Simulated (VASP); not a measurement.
System: rocksalt CdO, space group Fm-3m (No. 225), 2 atoms in the primitive cell.

Space group Fm-3m (No. 225). a = 4.699 Å, b = 4.699 Å, c = 4.699 Å, α = 90.00°, β = 90.00°, γ = 90.00°
```csv
atom,site,symmetry,x,y,z
Cd,4a,m-3m,0.0000,0.0000,0.0000
O,4b,m-3m,0.5000,0.0000,0.0000
```

Computed with VASP 6.6.1: HSE06, VASP PAW PBE potentials, release 64 (Cd, O), no spin polarisation, no spin-orbit coupling, 6×6×6 k mesh, 520 eV cutoff, Gaussian smearing of 0.1 eV.

What does the calculation give for the electronic structure? The path is Γ–X–W–K–Γ–L–U–W–L–K|U–X.

The material is gapped. The gap along this path is 0.90 eV and indirect, from the valence-band top at L to the conduction-band bottom at Γ; the smallest direct gap is 2.25 eV, at Γ. Two bands meet at the valence-band top at L: it is doubly degenerate (spin aside).

The PAW data sets were made with another functional. The k mesh is thin for exact exchange. The cell was derived from a database entry in an earlier step, so it needn't be the measured one.

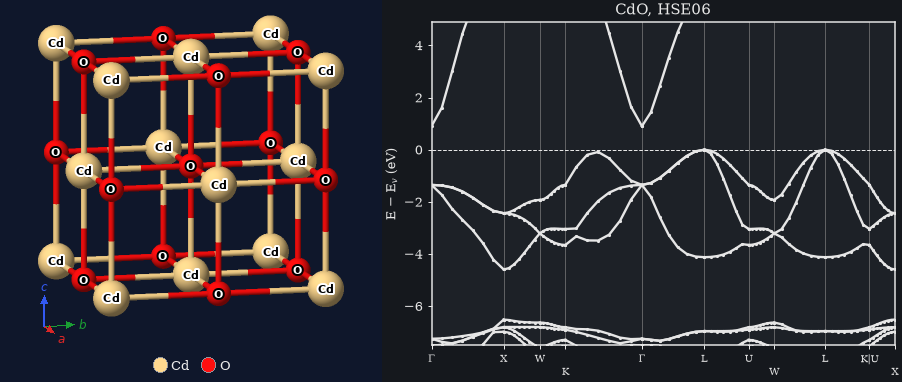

Band structure, beside the structure. Energies are counted from the top of the valence band.

Cost: the HSE06 band structure behind this (2 atoms in its input) took 20 min of wall time on one MPI rank of Intel Xeon 6975P-C (Granite Rapids). Command: `mpirun -np 1 vasp_std > vasp.out`. The host was shared with other jobs, which can slow a run.
